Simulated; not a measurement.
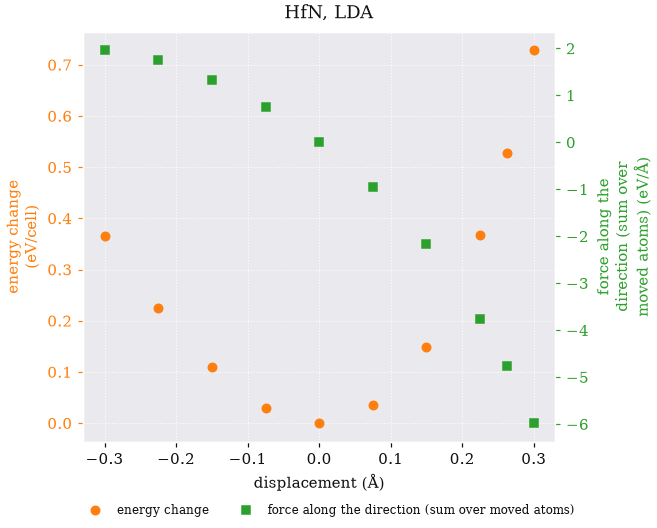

Figure. Energy change and force along the direction (sum over moved atoms) against displacement for HfN, space group F-43m (No. 216).

The energy rises on both sides of the starting structure, which is therefore a minimum along this path. The energy change is 0.3655 eV/cell at displacement −0.3000 Å and 0.7280 eV/cell at 0.3000 Å; the lowest computed point is at displacement 0.0000 Å (0.0000 eV/cell). The force along the direction (sum over moved atoms) falls from 1.96 eV/Å at displacement −0.3000 Å to −5.98 eV/Å at 0.3000 Å, and changes sign near 0.000 Å. The harmonic force constant k (E = k x²/2 near the start) is 11.3 eV/Å².

How it was computed, with an electronic-structure code: all atoms of one element of a crystal moved along a line, all else fixed, by plane-wave density functional theory with PAW datasets, free energies less that of the undisturbed cell; scalar-relativistic. Level: LDA, no spin polarisation.

wave cutoff 420 eV; k mesh 16×16×16; occupations Gaussian; smearing width 0.15 eV; k shift (0, 0, 0) (mesh steps); start as given; moved element N; direction (0.5774, −0.5774, −0.5774) (Cartesian unit vector).

Starting cell:
```yaml
crystal:
  lattice:
    - [0.00000, 2.45482, 2.45482]
    - [2.45482, 0.00000, 2.45482]
    - [2.45482, 2.45482, 0.00000]
  atoms:
    - { symbol: Hf, position: [0.00000, 0.00000, 0.00000] }
    - { symbol: N, position: [0.75000, 0.75000, 0.75000] }
```

Note: no spin polarisation, a magnetic state may lie lower; reference crystal is not relaxed.

Time and hardware: 10 of the runs behind this (LDA single point; inputs of 2 atoms) needed 9.8 to 26 s of wall time each (median 20 s), on one thread of Intel Xeon at 2.7 GHz. Launch command: `dft run input.yaml --threads 1 --pin off --max-ram 2560MiB --backend cpu --events-out ev --progress --plain --runs-dir out`. The hosts were shared, and the program was a development build.
